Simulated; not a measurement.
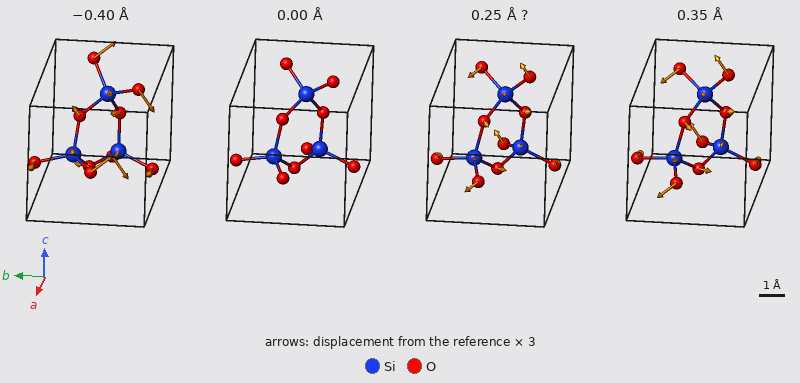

Crystalline SiO2 (R32): a normal mode at the zone centre is frozen in with the cell fixed, the amplitude being the largest displacement of an atom. A ball-and-stick model of the cell of the calculation, seen from a free direction. Orange arrows: displacements from the reference.

Theory: DFT LDA, scalar-relativistic, plane waves, PAW. (plane-wave cutoff 420 eV; k-point mesh 6 × 6 × 6; occupations gaussian; smearing width 0.05 eV; no spin polarisation). Energies (free energies at the smearing named) are counted from the relaxed crystal.

```csv
largest displacement (Å),ΔE (meV/cell)
−0.40,231.8
−0.20,22.2
0.00,0.0
0.05,0.6
0.10,3.1
0.15,9.3
0.25,?
0.30,85.0
0.35,145.0
```

One row is withheld. What is its energy?

Answer. A straight line between the two neighbours gives 59.8 meV/cell. A cubic through the four nearest rows (0.10, 0.15, 0.30, 0.35) gives, with Lagrange weights, (−0.2000)(3.1) + (0.5000)(9.3) + (1.0000)(85.0) + (−0.3000)(145.0) = 45.5 meV/cell. The calculation gives 45.8 meV/cell, so the cubic is 0.3 meV/cell too low and the straight line 14.0 meV/cell too high, as the curve bends upwards here.

The whole profile:

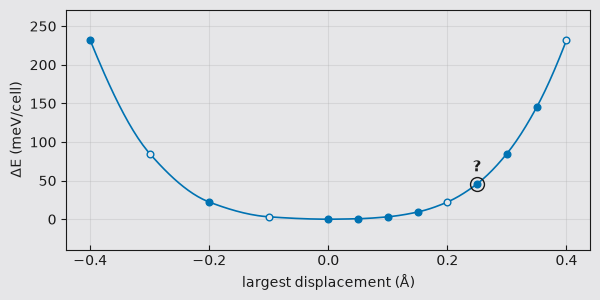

Wall times, where recorded: LDA single point (9 runs, 9 atoms), 7 to 9.2 s each; LDA phonon run, 2.6 min. They ran on 2 threads of Intel Xeon Platinum 8259CL (Skylake/Cascade Lake). Each time covers all that its run computed. The hosts were shared, so the times are rough. The program was a development build.
